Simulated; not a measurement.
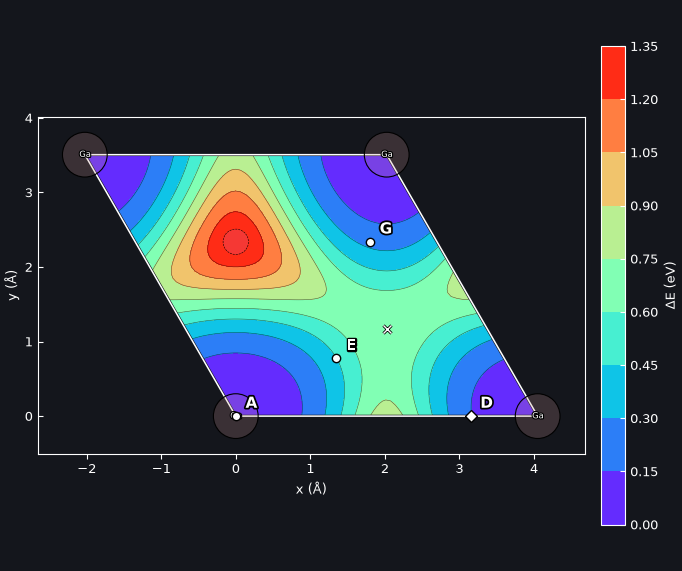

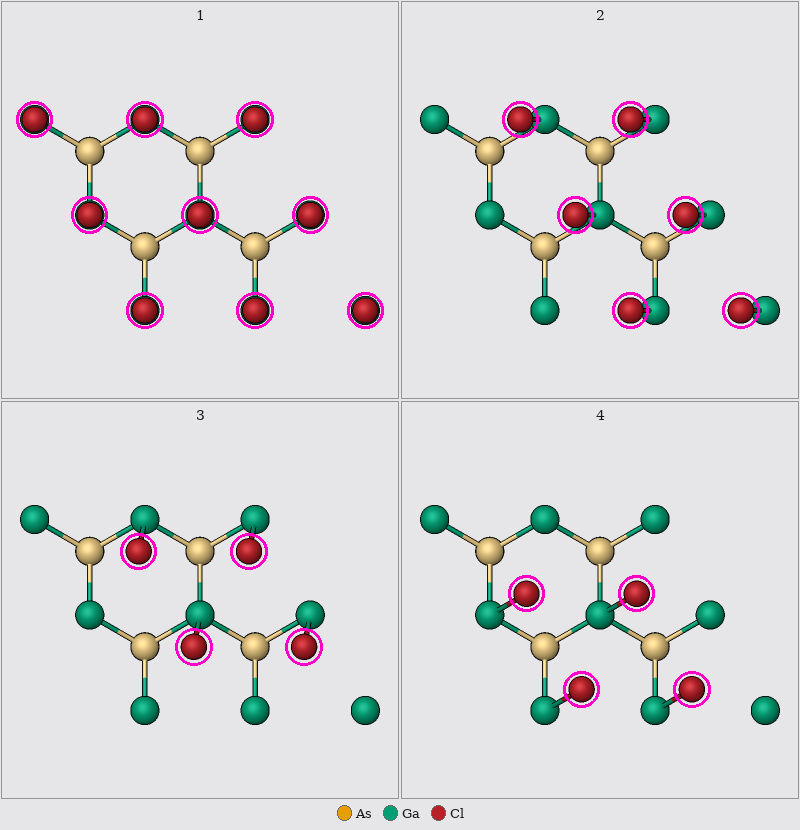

Cl on a GaAs(001) slab cut from the P6_3mc phase, its upper half relaxed before the scan (8 atoms of substrate and one adsorbate in a 1 × 1 cell). Cl is moved over the surface cell; relaxed at each place: the height of the adsorbate's atoms; substrate rigid; the origin of the map has the adsorbate above Ga8. Places are given modulo a cell vector. The map is drawn in real space over the plane of the surface. The grid has 9 × 9 points; 18 points were computed and 62 follow by symmetry. At 1 point there is no value. Energies: eV, counted from the lowest grid point. With one adsorbate in each 1 × 1 cell, its nearest image is 4.0 Å away, so neighbouring adsorbates interact. Method: DFT PBE, scalar-relativistic, plane waves, PAW. Settings: cutoff 420 eV, k-mesh 9×9×1, gaussian smearing 0.05 eV, spin-polarised.

Drawn: filled contours, crosses at grid points without a value, labelled circles for the atoms of the top layer and small ones for the second layer, the outline of one cell of the plane, lettered points. Between grid points the surface is interpolated. The numbered pictures are the structures at these points, in random order. Rings mark the moved atoms.

Q: Which structure belongs to which point?

A: A is structure 1: the top site over a surface Ga atom, (0/9, 0/9) of the cell vectors, 0.00 eV; D is structure 2: (7/9, 0/9) of the cell vectors [nearest 1 Ga at 2.22 Å], 0.16 eV; E is structure 4: (4/9, 2/9) of the cell vectors [nearest 1 Ga at 2.37 Å], 0.45 eV; G is structure 3: (7/9, 6/9) of the cell vectors [nearest 1 Ga at 2.26 Å], 0.26 eV.

PAW datasets: the set soft_1.

A run of the calculation behind this (9 atoms in its input) took 83 min of wall time on 4 threads of Arm Neoverse V2. The command was `dft run input.yaml --threads 4 --pin off --max-ram 12288MiB --backend cpu --events-out ev --progress --plain --runs-dir out`. The host was shared, and the program was a development build.
